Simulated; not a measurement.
# CsCdF3: single-point calculation

CsCdF3 (Pm-3m, 5 atoms in the cell), computed with DFT PBE, scalar-relativistic, plane waves, PAW, no spin polarisation.

The structure derives from a Materials Project entry. It belongs to a series of runs on one base structure; here: input drawn at random.

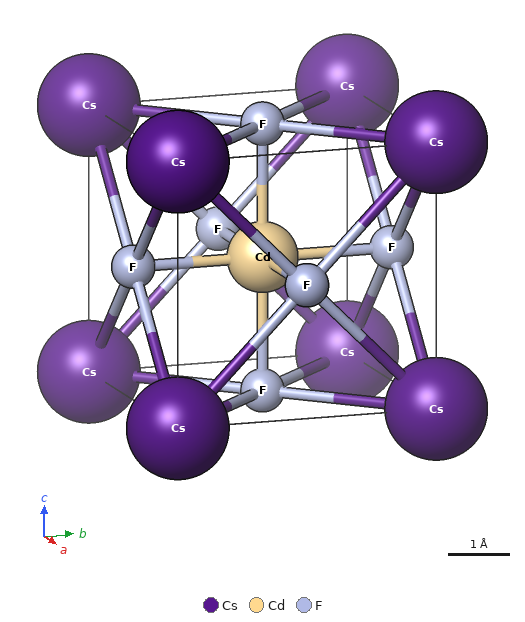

**Figure 1.** The structure (ball-and-stick view of the cell of the calculation, seen slightly off an axis).

**The input**
```yaml
crystal:
  lattice:
    - [4.48681068, 0.0, 0.0]
    - [0.0, 4.48681068, 0.0]
    - [0.0, 0.0, 4.48681068]
  atoms:
    - { symbol: Cs, position: [0.0, 0.0, 0.0] }
    - { symbol: Cd, position: [0.5, 0.5, 0.5] }
    - { symbol: F, position: [0.0, 0.5, 0.5] }
    - { symbol: F, position: [0.5, 0.0, 0.5] }
    - { symbol: F, position: [0.5, 0.5, 0.0] }
basis: {}
kpoints:
  mp_grid: { grid: [4, 4, 4] }
hamiltonian:
  xc: pbe
scf:
  occupations: { method: gaussian, width: 0.1 }
output:
  forces: true
  stress: true
  eigenvalues: true
```

Machine: 1 thread of an x86-64 CPU, shared host.

Launched with:
```bash
dft run input.yaml --threads 1 --pin off --max-ram 1331MiB --backend cpu --events-out ev --progress --plain --runs-dir out
```

**What the program printed**
```
Engine: dft, x86_64-unknown-linux-gnu
Pseudopotentials: kind: paw
Pseudopotential: Cs, paw, valence charge 9, recommended cutoff 420 eV (normal), Cs.paw
Pseudopotential: Cd, paw, valence charge 20, recommended cutoff 420 eV (normal), Cd.paw
Pseudopotential: F, paw, valence charge 7, recommended cutoff 420 eV (normal), F.paw
Functional definition: PBE
  parameter kappa = 0.804
  parameter beta = 0.06672455060314922
  exchange = pbe_x(kappa = kappa, mu = beta*pi^2/3)
  correlation = pbe_c(beta = beta)
Crystal: 5 atoms, lattice volume = 90.326 Å³
Basis set: ecut = 420 eV, 1791 PW (Γ), exchange–correlation on 60×60×60 points (8 copies of the dense FFT grid, shifted against one another)
Bands: 30, of which v1, the nominal top of the filled ones, is band 25 counted from 1 (24 counted from 0)
Symmetry: 48 space group operations
Space group: Pm-3m (ITA 221), of the structure as read, at distance tolerance 4.5e-5 Å
k-points: 10 of 64
Non-local potential: Cs, projectors of the file, l = 0: 3, l = 1: 2, l = 2: 2, l = 3: 2
Non-local potential: Cd, projectors of the file, l = 0: 3, l = 1: 2, l = 2: 2, l = 3: 1
Non-local potential: F, projectors of the file, l = 0: 2, l = 1: 2, l = 2: 1
PAW form: soft (Blöchl's): semilocal exchange-correlation on the pseudo side does not see the compensation charge
PAW one-centre angular grid: Cs, 194 points (default); XC on 64 Gauss nodes
PAW one-centre angular grid: Cd, 590 points (default); XC on 64 Gauss nodes
PAW one-centre angular grid: F, 110 points (default); XC on 64 Gauss nodes
Initial density: superposition of atomic densities (neutral atoms: chi_scale 0, normalization atom), corrected by the library's trained network
Initial wavefunctions: pseudopotential atomic-orbital guess
Functional: x = pbe(κ = 0.804, μ = 0.2195149727645171), c = pbe(β = 0.06672455060314922)
SCF iter   1: F=—  HF=-16354.187863 eV  |F-HF|=—  |Δ(HF+E_count)|=         —  Δρ=6.57e-4  dr2=2.20e-4  ethr=1.77e-3  ⟨swp⟩=6.0  Hψ=1237  notcnv=0
preconditioner: auto → Resta (q_TF=auto, 2.472 Å⁻¹)  ε∞=3.9  [insulator: Δε(μ)=3.372 eV  Ē_g=14.886 eV  σ=0.100 eV  W_gap=1.00  n_scr=26 (ndim 8)  ℏωp=25.3 eV  f_vac=0.048  D(μ)=0.00/eV (n_scr^D=0)  ε∞_Penn≈3.9]
SCF iter   2: F=—  HF=-16354.189683 eV  |F-HF|=—  |Δ(HF+E_count)|=   1.82e-3  Δρ=4.25e-4  dr2=1.32e-4  ethr=4.40e-7  ⟨swp⟩=2.7  Hψ=666  notcnv=0
SCF iter   3: F=—  HF=-16354.189741 eV  |F-HF|=—  |Δ(HF+E_count)|=   5.76e-5  Δρ=1.77e-4  dr2=2.61e-5  ethr=2.63e-7  ⟨swp⟩=2.0  Hψ=373  notcnv=0
automatic band count: iteration 3 solves 29 bands in place of 30: the levels show a gap, and the empty bands left out lie too high to hold charge; the band table lists the bands solved (type scf.n_extra_bands for more)
SCF iter   4: F=—  HF=-16354.189504 eV  |F-HF|=—  |Δ(HF+E_count)|=   2.37e-4  Δρ=8.07e-5  dr2=5.42e-6  ethr=5.22e-8  ⟨swp⟩=2.0  Hψ=500  notcnv=0
SCF iter   5: F=—  HF=-16354.189506 eV  |F-HF|=—  |Δ(HF+E_count)|=   1.74e-6  Δρ=2.94e-5  dr2=7.10e-7  ethr=1.08e-8  ⟨swp⟩=2.1  Hψ=442  notcnv=0
SCF iter   6: F=-16354.189506 eV  HF=-16354.189506 eV  |F-HF|=2.24e-9  |Δ(HF+E_count)|=   2.40e-8  Δρ=4.33e-6  dr2=1.85e-8  ethr=2.00e-10  ⟨swp⟩=3.2  Hψ=1156  notcnv=0
SCF 1 converged in 6 iterations: F = -16354.189506 eV  dr2 = 1.85e-8
  greatest PAW one-centre occupation: 1.000 electrons in one spin orbital (limit 2), on the Cd atom at site 1 (counted from 0), in its partial waves of l = 1
SCF converged after 6 iterations
Free energy (F): -16354.189506 eV
Harris-Foulkes:  -16354.189506 eV  (|F-HF|=2.24e-9)
Internal energy: -16354.189506 eV  (E = F + TS)
E sigma→0 (E₀):  -16354.189506 eV
Fermi energy:    6.521976 eV
--- Per-component energies (eV) ---
  E_band       = -586.834073
  E_kinetic    = 1268.472362
  E_local      = -6245.832731  (includes V_loc(G=0)·N_el)
  E_nonlocal   = 287.453193
  E_hartree    = 2761.328605
  E_xc         = -591.106588
  E_vxc        = -655.686337  (∫ρ·V_xc dr)
  E_paw        = -9754.560730  (= ΣΔE_a)
  E_vpaw       = -763.911902  (= ΣTr[D̂ρ^β])
  E_aug_tail   = 0.006193  (compensation charges beyond the density's cutoff)
  E_ewald      = -4079.949810
  E_smearing   = -0.000000  (= −TS)
  E_closure    = -0.000000  (closes the sum)
  Σ components = -16354.189506   (vs F -16354.189506, Δ=0.00e0)
--- Forces (eV/Å), atoms counted from 1 ---
  atom   1  Cs    -0.00000000    -0.00000000    -0.00000000
  atom   2  Cd     0.00000000     0.00000000    -0.00000000
  atom   3  F      0.00000000     0.00000000     0.00000000
  atom   4  F     -0.00000000    -0.00000000     0.00000000
  atom   5  F      0.00000000    -0.00000000     0.00000000
  max |Σ_I F_I| component: 1.08e-28 eV/Å
--- Stress (GPa, compression-positive) ---
        2.638749       0.000000       0.000000
       -0.000000       2.638749      -0.000000
        0.000000       0.000000       2.638749
  P = ⅓ Tr σ = 2.6387 GPa (26.387 kbar)
--- Band table (eV; the first three rows and the last of 10) ---
  k-point 0: bands = ["-94.1409", "-55.2511", "-55.2511", "-55.2511", "-15.7120", "-15.3800", "-15.3800", "-13.1791", "-0.2917", "-0.2917", "-0.2917", "-0.1827", "-0.1827", "-0.1827", "0.1884", "0.1884", "2.1558", "2.1558", "2.1558", "3.3875", "3.3875", "3.3875", "3.7252", "3.7252", "3.7252", "8.2060", "12.3973", "12.3973", "14.7207"]
  k-point 1: bands = ["-94.1409", "-55.2512", "-55.2511", "-55.2511", "-15.6487", "-15.3929", "-15.3788", "-13.2002", "-0.6617", "-0.4756", "-0.4756", "-0.1904", "-0.1811", "0.0635", "0.0635", "0.1890", "2.0961", "2.0961", "2.7502", "3.3141", "3.3920", "3.3920", "3.4031", "3.6892", "3.6892", "9.1968", "12.7850", "12.9219", "14.7994"]
  k-point 2: bands = ["-94.1409", "-55.2513", "-55.2511", "-55.2511", "-15.5630", "-15.4276", "-15.3775", "-13.2213", "-1.1425", "-0.5692", "-0.5692", "-0.2355", "-0.1796", "0.1896", "0.2401", "0.2401", "2.0023", "2.0023", "2.9769", "3.2430", "3.2729", "3.3721", "3.3721", "3.6941", "3.6941", "10.6078", "12.4160", "13.2227", "14.5970"]
  k-point 9: bands = ["-94.1409", "-55.2513", "-55.2513", "-55.2513", "-15.3966", "-15.3966", "-15.3966", "-13.2017", "-1.3021", "-1.3021", "-1.1434", "-1.1434", "-1.1434", "0.1480", "0.1480", "0.1480", "0.2581", "3.7775", "3.7775", "3.7775", "3.8047", "3.8047", "3.8047", "4.8320", "4.8320", "12.0702", "12.0702", "12.0702", "13.1918"]
```

**Results in brief**

```csv
quantity,value
outcome,converged
space group (tolerance 0.01 Å),Pm-3m (221)
electrons treated,50
free energy,−16354.1895 eV
Fermi energy,6.522 eV
gap on the k-point mesh,3.37 eV
pressure,2.64 GPa
largest force (length of the vector),under 0.001 eV/Å
wall time,5.2 s (CPU time 3.2 s; the host was busy)
peak memory,0.35 GiB
```
